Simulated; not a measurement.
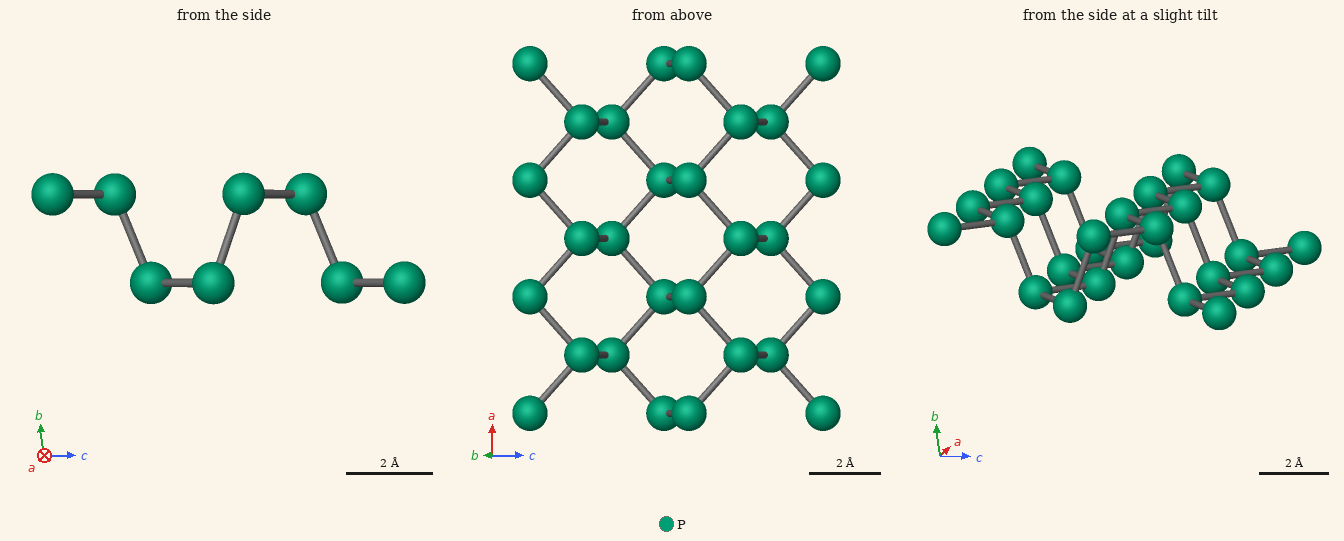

A ball-and-stick picture of a periodic sheet, seen from the side, from above and from the side at a slight tilt. The surface normal points up in side views; the vacuum is left out. 3×1 cells are drawn in the plane, with atoms at the edges repeated.

The cell holds 8 P.

Question: What is the thickness of the slab?

Answer: About 2.1 Å from the lowest to the highest atom.

Question: How are the atomic planes stacked?

Answer: Two planes: P / P.

Question: What is bonded to what?

Answer: Each P atom is coordinated by three P in a trigonal pyramidal arrangement at about 2.2 Å. The contacts within bonding distance build P layers parallel to the surface.

Its origin is a structure listed in the Materials Project. The crystal was then opened or pressed together across a cut. It was run through an electronic-structure code as a DFT input.

Run time: the PBEsol single point behind this (8 atoms in its input) took 18 s of wall time on 2 threads of Arm Neoverse V1, with a peak memory of 1.1 GiB. The host was shared, and the program was a development build.
